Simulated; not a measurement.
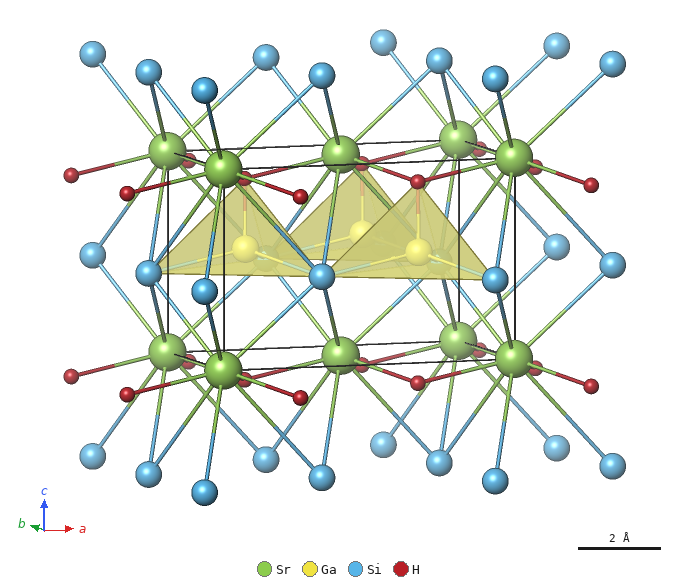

Polyhedral model, viewed slightly off an axis. Atoms at the boundary of the conventional unit cell (the box) are drawn once for each face, edge or corner they touch. A few atoms beyond the faces are included.

SrGaSiH, space group Cm (No. 8), a = 7.575 Å, b = 4.166 Å, c = 4.979 Å, α = 90.00°, β = 90.00°, γ = 90.00°. The structure was taken from a structure based on an entry of the Crystallography Open Database. The cell was then strained or its atoms displaced on purpose. A calculation with the program used it as input.

This one geometry was computed with an electronic-structure code (DFT, plane waves, PAW) at three levels of theory: PBE, r2SCAN and HSE06. It was relaxed with r2SCAN and then strained.

How does the band gap change with the level of theory?

Answer. PBE: a gap of 0.29 eV, indirect; r2SCAN: a gap of 0.51 eV, indirect; HSE06: a gap of 0.77 eV, indirect.

Collect the results in a table.

Answer.
| level | cutoff (eV) | k-mesh of the run's cell | gap (eV) | pressure (GPa) |
| --- | --- | --- | --- | --- |
| PBE | 420 | 12×12×6 | 0.29 | -1.8 |
| r2SCAN | 500 | 12×12×6 | 0.51 | -2.9 |
| HSE06 | 420 | 6×6×4 | 0.77 | -2.6 |

Gaps are taken on the k-mesh, the band path or extra points of each run.

Wall times with 4 atoms in the input: PBE single point, 14 s; r2SCAN single point, 29 s; HSE06 single point, 91 s. They ran on 4 threads of Arm Neoverse V1. Launch command: `dft run input.yaml --threads 4 --pin off --max-ram 4608MiB --backend cpu --events-out ev --progress --plain --runs-dir out`. Each time covers all that its run computed. The hosts were shared with other jobs. The program was a development build.
